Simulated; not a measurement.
System: AlGa3N4.

```
Al Ga N
1.0
     4.46534    0.00000    4.46534
     4.46534    0.00000   -4.46534
     0.00000    4.46534    0.00000
Al Ga N
2 6 8
Direct
  0.00000 0.00000 0.00000
  0.50000 0.50000 0.00000
  0.23614 0.23614 0.50000
  0.73614 0.73614 0.50000
  0.02771 0.50000 0.00000
  0.52771 0.00000 0.00000
  0.23614 0.76386 0.50000
  0.73614 0.26386 0.50000
  0.49182 0.25535 0.75535
  0.99182 0.75535 0.75535
  0.26353 0.50000 0.26101
  0.76353 0.00000 0.26101
  0.49182 0.74465 0.75535
  0.99182 0.24465 0.75535
  0.25283 0.00000 0.22829
  0.75283 0.50000 0.22829
```

Space group Cm; a cell that goes back to a database of computed crystals (as listed there, or changed since), not necessarily the ambient phase; not relaxed (largest force 1.7 eV/Å).

All numbers below come from DFT r2SCAN, scalar-relativistic, plane waves, PAW.

**What can the converged valence pseudo-density and electron localisation function tell about the bonding?**

Ga–N (1.89 Å): the density is about 0.84 e/Å³ at the midpoint; the ELF peaks at about 0.85 in the valence shell of N, 0.7 Å from its nucleus, and is about 0.50 at the midpoint.
Al–N (1.89 Å): ρ is about 0.7 e/Å³ halfway; the ELF peaks at about 0.90 between the atoms, as expected for a shared but strongly polarised pair.
Ga–N (2.01 Å): the density is about 0.65 e/Å³ at the midpoint; the ELF peaks at about 0.85 in the valence shell of N, 0.7 Å from its nucleus, and is about 0.45 at the midpoint.

**Metal or insulator at this level of theory?**

It is gapped, with a Kohn–Sham gap of 2.7 eV at the computed k-points (the band edges may lie off the mesh, which would make the gap smaller).

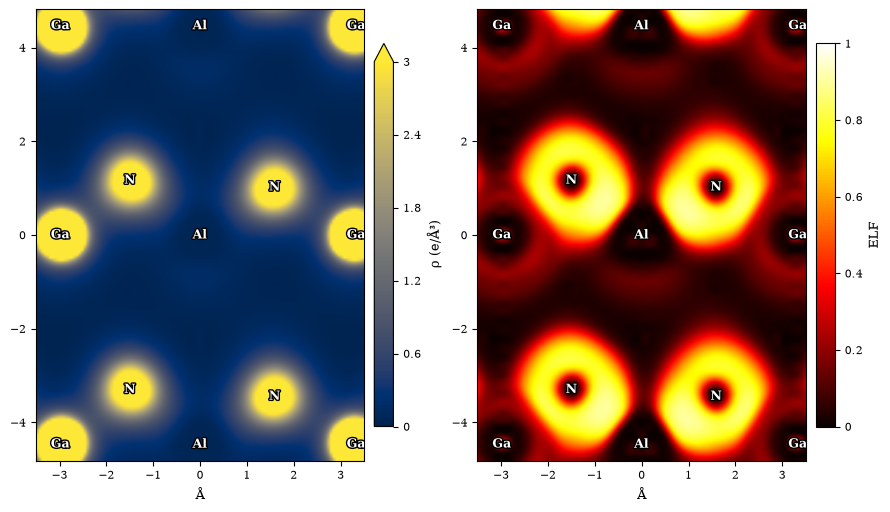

Computed valence pseudo-density and electron localisation function on the (010) plane of the conventional cell, in this order. 

Core electrons are frozen (PAW), and the valence fields are smoothed inside the atomic spheres.

Timing: a run of the r2SCAN single point behind this (8 atoms in its input) took 22 s of wall time on 2 threads of Intel Xeon Platinum 8375C (Ice Lake), with a peak memory of 0.62 GiB. Launch command: `dft run input.yaml --threads 2 --pin off --max-ram 5120MiB --backend cpu --events-out ev --progress --plain --runs-dir out`. The host was shared with other jobs. The program was a development build.
